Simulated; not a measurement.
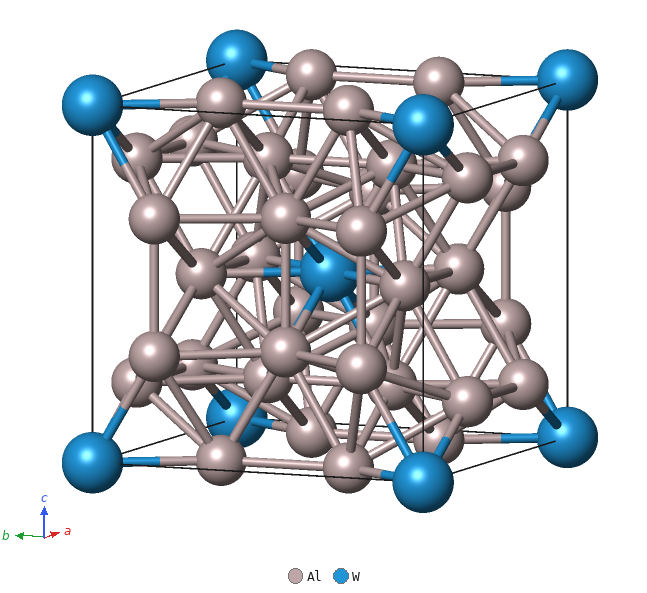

We look at a ball-and-stick model of the crystal from a general direction. Atoms at the boundary of the conventional unit cell (the box) are drawn once for each face, edge or corner they touch. Cell: a = 7.531 Å, b = 7.531 Å, c = 7.531 Å, α = 90.00°, β = 90.00°, γ = 90.00°.

In words:

- The material is Al₁₂W.
- The structure has Im-3 (No. 204) symmetry and a body-centred cubic lattice.
- The cell holds 26 atoms (24 Al, 2 W), Z = 2.
- Counting atoms within bonding range gives coordination numbers of Al 11 and W 12.

Its origin is a structure listed in the Materials Project. Earlier steps of the study may have refined or changed the cell and positions. It was run through an electronic-structure code as a DFT input.

Time and hardware: the run behind this (13 atoms in its input) needed 98 s of wall time on one thread of Arm Neoverse V1. The host was shared, and the program was a development build.
